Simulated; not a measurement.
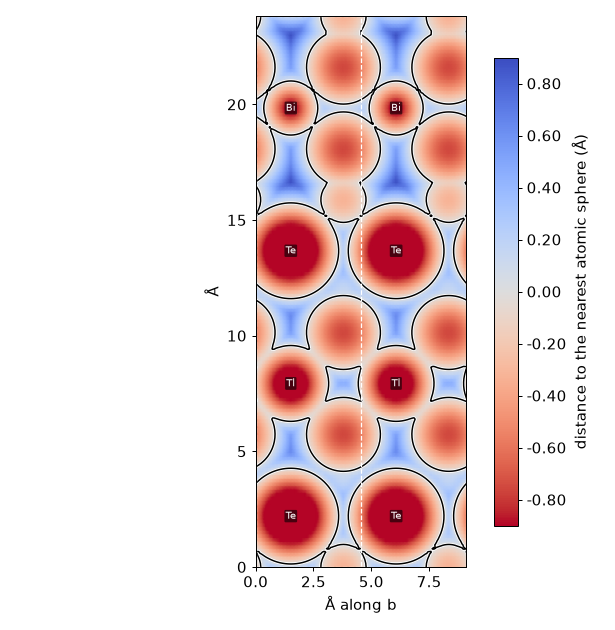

Map of the distance to the nearest atomic sphere in TlBiTe$_{2}$ (R-3m), computed on the section x = 0.667 (parallel to b and c; the dashed line is one cell). The black line marks the spheres' surfaces; positive values are empty space; unlabelled circles belong to atoms above or below the section.

The atoms' radii are Shannon crystal radii (six-coordinate where tabulated): Tl 1.64 Å, Bi 1.17 Å, Te 2.07 Å.

Source of the atomic positions: a calculation's input that goes back to an entry of the Crystallography Open Database (an earlier step may have relaxed or displaced it).

```cif
data_structure
_symmetry_space_group_name_H-M 'R-3m:H'
_symmetry_Int_Tables_number 166
_cell_length_a 4.5548
_cell_length_b 4.5548
_cell_length_c 23.8166
_cell_angle_alpha 90.000
_cell_angle_beta 90.000
_cell_angle_gamma 120.000
_cell_volume 427.90
loop_
_atom_site_label
_atom_site_type_symbol
_atom_site_symmetry_multiplicity
_atom_site_Wyckoff_symbol
_atom_site_fract_x
_atom_site_fract_y
_atom_site_fract_z
_atom_site_occupancy
Tl1 Tl 3 a 0.00000 0.00000 0.00000 1
Bi1 Bi 3 b 0.33333 0.66667 0.16667 1
Te1 Te 6 c 0.66667 0.33333 0.09247 1
```

Where is the largest hole in this section, and how large is it?

At 0.667, 0.333, 0.700 (fractional), where the distance reaches 0.92 Å; it is enclosed by 4 Te (then 3 Tl) in a tetrahedral arrangement. It is the largest hole of the crystal.

How much of the crystal lies outside the spheres?

About 31 % of the cell's volume, and 29 % of this section's area.

What can pass through?

The largest sphere that fits anywhere has a diameter of 1.83 Å; the largest that can travel through the crystal, about 1.0 Å.

Timing: the r2SCAN single point behind this (4 atoms in its input) took 6.1 s of wall time on 4 threads of Arm Neoverse N1, with a peak memory of 0.89 GiB. The command was `dft run input.yaml --threads 4 --pin off --max-ram 3686MiB --backend cpu --events-out ev --progress --plain --runs-dir out`. The host was shared, so the time is rough. The program was a development build.
